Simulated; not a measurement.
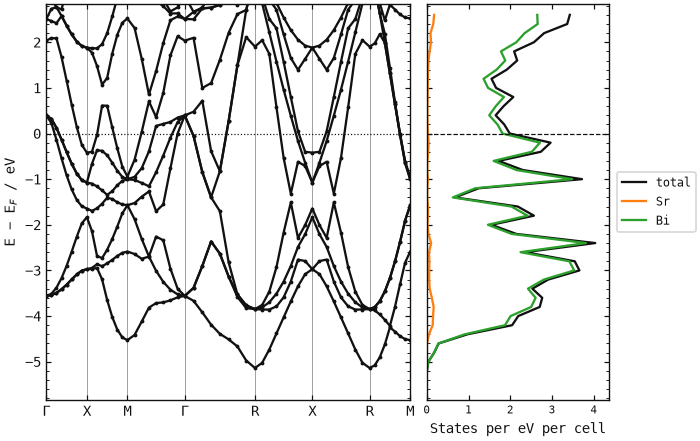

Band structure and density of states. Energies are counted from the Fermi level. The path runs straight from each named point to the next. The partial curves are projected on Löwdin-orthogonalised atomic shells.

Question: Which Bravais lattice do the labels of the path belong to?

Answer: A simple cubic lattice: the path Γ–X–M–Γ–R–X–R–M runs through the special points of its Brillouin zone.

Structure: SrBi$_{3}$, space group Pm-3m (No. 221), 4 atoms in the cell.

Method: DFT, r2SCAN, PAW with the program's default frozen-core files, scalar-relativistic, no spin polarisation, 8×8×8 k mesh, Fermi-Dirac smearing of 0.05 eV.

Question: Is there a gap at the Fermi level?

Answer: A metal: 4 bands cross the Fermi level along this path.

Question: Which levels at R lie nearest to the Fermi level?

Answer: At R the nearest levels lie 3.85 eV below and 1.90 eV above the Fermi level.

Spin-orbit coupling is left out, which matters for Bi.

The run behind this (4 atoms in its input) took 51 s on one thread (processor not recorded). The program was a development build.
